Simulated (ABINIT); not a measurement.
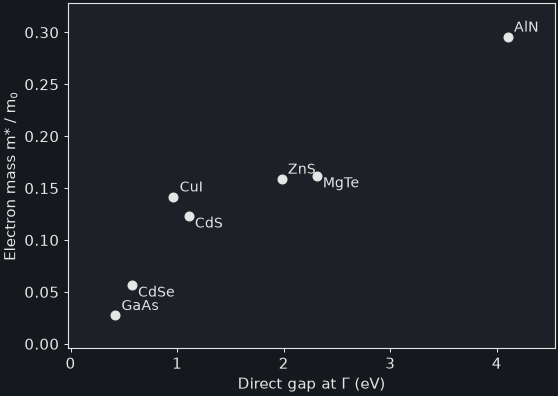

Electron mass at the conduction-band bottom at Γ (harmonic mean of the principal masses, from density-functional perturbation theory in ABINIT) against the direct gap on the same cell, functional and potentials, for wurtzite compounds. No spin polarisation, no spin-orbit coupling; potentials: PseudoDojo NC SR LDA v0.4.1 standard, PseudoDojo NC SR PBE v0.4.1 standard and PseudoDojo NC SR PBEsol v0.4.1 standard.

How does the electron mass follow the gap?

The two-band k·p rule m0/m* = 1 + Ep/Eg turns each pair into an energy Ep: GaAs 14.7, CdSe 9.6, CuI 5.8, CdS 7.9, ZnS 10.5, MgTe 12.0 and AlN 9.8 eV, with a median of 9.8 eV. Ep varies from compound to compound, so the gap fixes the mass only roughly.

| compound | functional | a (Å) | gap at Γ (eV) | m*/m0 |
| --- | --- | --- | --- | --- |
| GaAs | PBEsol | 3.991 | 0.419 | 0.0278 |
| CdSe | PBEsol | 4.300 | 0.575 | 0.056 |
| CuI | PBEsol | 4.310 | 0.966 | 0.142 |
| CdS | PBE | 4.199 | 1.109 | 0.123 |
| ZnS | LDA | 3.811 | 1.981 | 0.159 |
| MgTe | LDA | 4.520 | 2.309 | 0.162 |
| AlN | PBEsol | 3.113 | 4.104 | 0.296 |

This Ep is only what the two-band rule gives at this level of theory; tabulated Kane energies are larger. An understated gap makes such a mass too light. Spin-orbit coupling is left out, which matters for I, Te, Se and As. The usual form of GaAs is zincblende. The usual form of CuI is zincblende. The usual form of ZnS is zincblende, though both occur.

Time and hardware: 14 timed runs behind this (inputs of 4 atoms) took 20 s to 21 min of wall time each (median 3.3 min), on one thread of various AMD EPYC, Arm Neoverse and Intel Xeon processors. Of these: PBE single point, 2 min; LDA single point (2 runs), 2.2 to 3.1 min each; PBEsol single point (4 runs), 39 s to 5.9 min each. Launch command: `abinit run.abi > log 2>&1`. The times give a sense of scale, and aren't a controlled comparison. The hosts were shared, so the times are rough.
